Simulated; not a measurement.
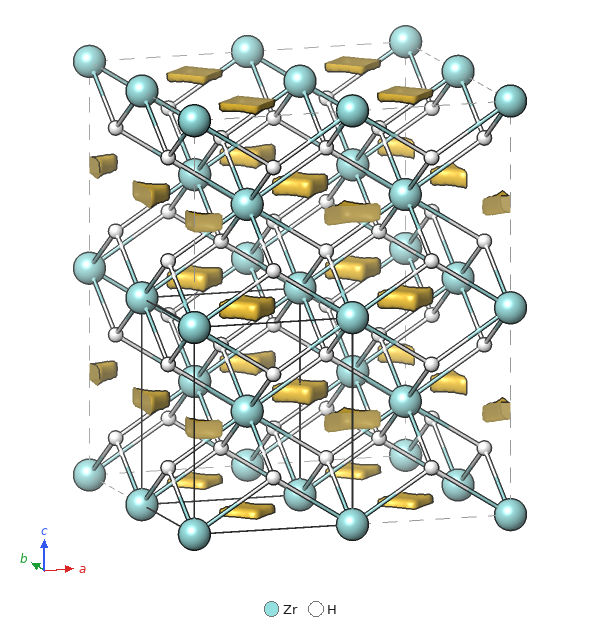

The yellow surface encloses the points that the centre of a probe sphere of radius 0.30 Å can occupy in ZrH2 in space group I4/mmm, computed on a grid of about 0.15 Å (2×2×2 cells shown, view slightly off an axis; pale faces close the region where the box cuts it).

Hard-sphere model; covalent radii (Cordero): Zr 1.75 Å, H 0.31 Å.

The cell is taken from a calculation's input that goes back to an entry of the Crystallography Open Database (an earlier step may have relaxed or displaced it).

```
Zr H
1.0
     3.52000    0.00000    0.00000
     0.00000    3.52000    0.00000
     0.00000    0.00000    4.44900
Zr H
2 4
Direct
  0.00000 0.00000 0.00000
  0.50000 0.50000 0.50000
  0.00000 0.50000 0.25000
  0.50000 0.00000 0.25000
  0.50000 0.00000 0.75000
  0.00000 0.50000 0.75000
```

### Do these regions connect?

They are isolated pockets that do not connect across cells.

### What share of the cell can the probe's centre reach?

About 1.3 % of the volume (0.72 Å³ of 55.1 Å³).

### Give the largest included and the largest free sphere.

The largest sphere that fits anywhere has a diameter of 1.01 Å; the largest that can travel through the crystal, about 0.3 Å.

### How does the connectivity change as the probe shrinks?

Below a radius of about 0.13 Å the space forms a two-dimensional network in layers parallel to (001). Below a radius of about 0.11 Å the space forms a three-dimensional network. These are grid estimates, good to about 0.05 Å.

Cost: the calculation behind this (3 atoms in its input) needed 58 s (wall time) on one thread (processor not recorded). The program was a development build.
